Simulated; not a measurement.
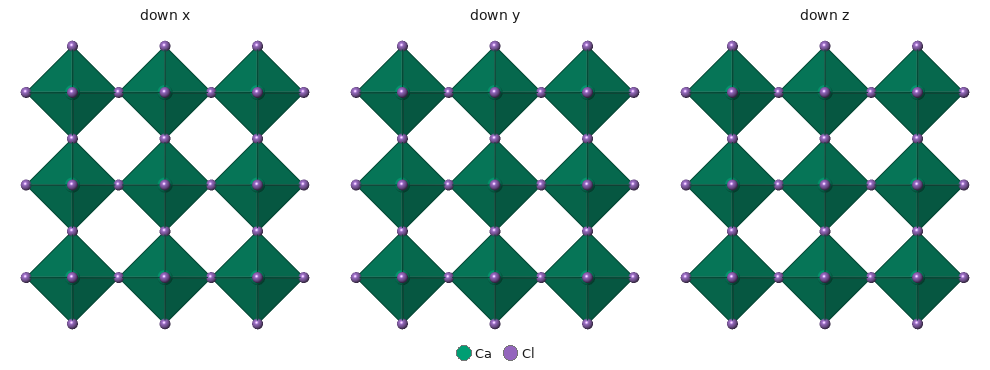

Blocks of 3 × 3 × 3 octahedra, seen down the three pseudocubic axes x, y and z (centre-to-centre directions). The cavity atoms are not drawn.

KCaCl₃: the input geometry of an electronic-structure calculation (not necessarily at equilibrium).

**Which atoms centre the octahedra, which link them, and which fill the cavities?**

Ca at the centres, Cl at the shared corners, K in the cavities: a perovskite-type framework of corner-sharing octahedra.

**Are the octahedra tilted?**

The octahedra are not tilted (under 0.5° about every axis): a⁰a⁰a⁰.

**What are the Ca–Cl–Ca angles?**

Ca–Cl–Ca angles along x: 180.0°; along y: 180.0°; along z: 180.0°.

**Which space group does the whole structure have?**

Pm-3m (No. 221).

The PBEsol single point behind this (5 atoms in its input) took 20 s of wall time on one thread of Intel Xeon at 2.5 GHz (Skylake/Cascade Lake), with a peak memory of 0.4 GiB. The host was shared, and the program was a development build.
